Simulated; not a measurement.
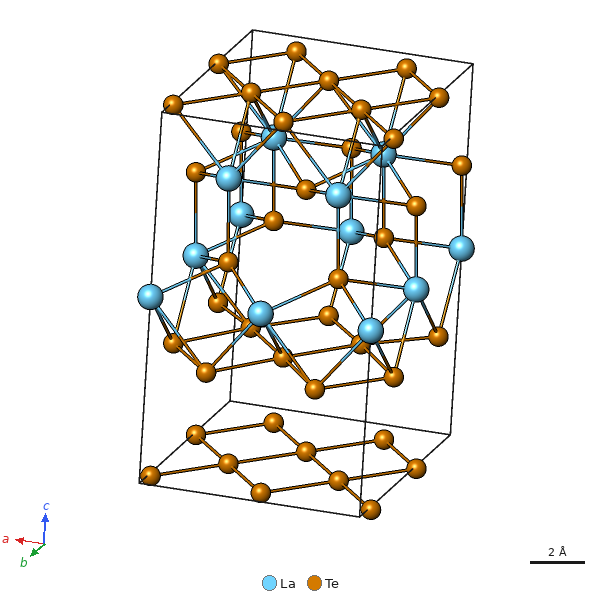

We look at a ball-and-stick model of the crystal from a general direction. The parallelepiped is the supercell. The host is LaTe₃, in a cell of 32 sites, and the cell is neutral.

### What defect is present?

A lanthanum vacancy. Around the empty site lie nine Te at about 3.3 to 3.4 Å.

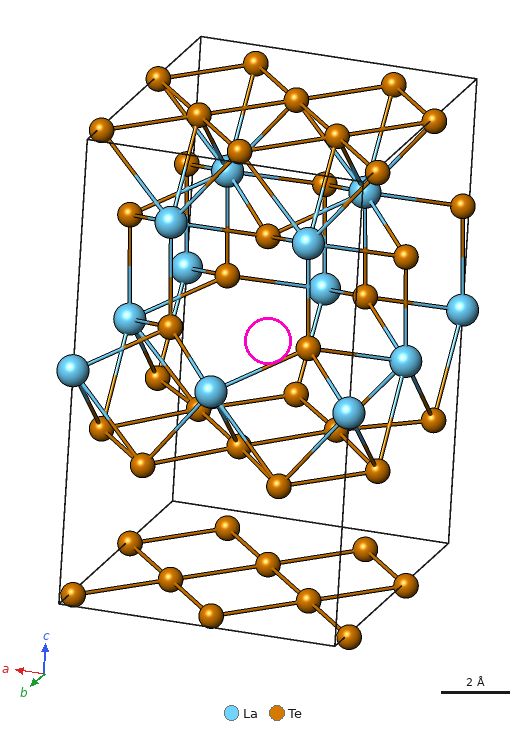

The same cell with a ring at the defect's site.

The atoms were relaxed in the host's cell with DFT PBE, scalar-relativistic, plane waves, PAW.

The PBE relaxation behind this (31 atoms in its input) took 6.7 min on 8 threads of Arm Neoverse V1, with a peak memory of 9.7 GiB. The machine was shared with other jobs. The program was a development build.
